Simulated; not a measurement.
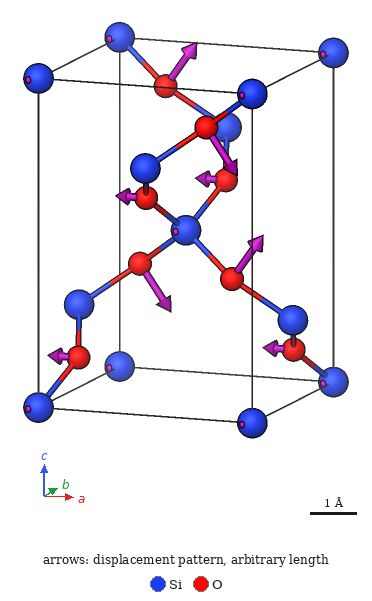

The lowest optical mode of a crystal of SiO2, space group I-42d (No. 122), at the zone centre. The purple arrows are the displacements of the atoms (eigenvector over the root of the mass), of arbitrary overall length and sign. A ball-and-stick model of the conventional cell (2 times the calculation's cell), seen slightly off an axis. Lengths and directions refer to the drawn axes.

Computed with DFT PBE, scalar-relativistic, plane waves, PAW.

Input
```yaml
crystal:
  lattice:
    - [-2.5148829811, 2.5148829811, 3.6880260206]
    - [2.5148829811, -2.5148829811, 3.6880260206]
    - [2.5148829811, 2.5148829811, -3.6880260206]
  atoms:
    - { symbol: Si, position: [0.0, 0.0, 0.0] }
    - { symbol: Si, position: [0.75, 0.25, 0.5] }
    - { symbol: O, position: [0.9666511996, 0.625, 0.8416511996] }
    - { symbol: O, position: [0.375, 0.2166511996, 0.3416511996] }
    - { symbol: O, position: [0.7833488004, 0.125, 0.1583488004] }
    - { symbol: O, position: [0.875, 0.0333488004, 0.6583488004] }
basis:
  ecutwfc: 420
kpoints:
  mp_grid: { grid: [6, 6, 6] }
hamiltonian:
  xc: pbe
scf:
  occupations: { method: fixed }
output:
  eigenvalues: true
phonons:
  method: dfpt
  dielectric: true
  rigid_motions: translations
  eigenvectors: true
```

Run as
```bash
dft run input.yaml --threads 2 --pin off --max-ram 7168MiB --backend cpu --events-out ev --progress --plain --runs-dir out
```

Frequencies are those without the non-analytic (LO–TO) term.

### Is the structure stable against all modes at this point?

Yes: this softest mode has a real frequency, and so have all others here. That speaks for this wave vector alone: the rest of the zone isn't judged here. This is the E mode (doubly degenerate; one member of the set is drawn) at 128 cm⁻¹, the lowest optical level, infrared- and Raman-active by symmetry. It mainly bends the O–Si bonds; the kinetic energy is shared as O 99 %, Si 1 %. Its infrared intensity is 0.13 (D/Å)²/amu for the set.

Cost: a run of the PBE phonon calculation behind this needed 80 s on 2 threads of AMD EPYC 7B13 (Zen 3), with a peak memory of 1.2 GiB. The host was shared with other jobs. The program was a development build.
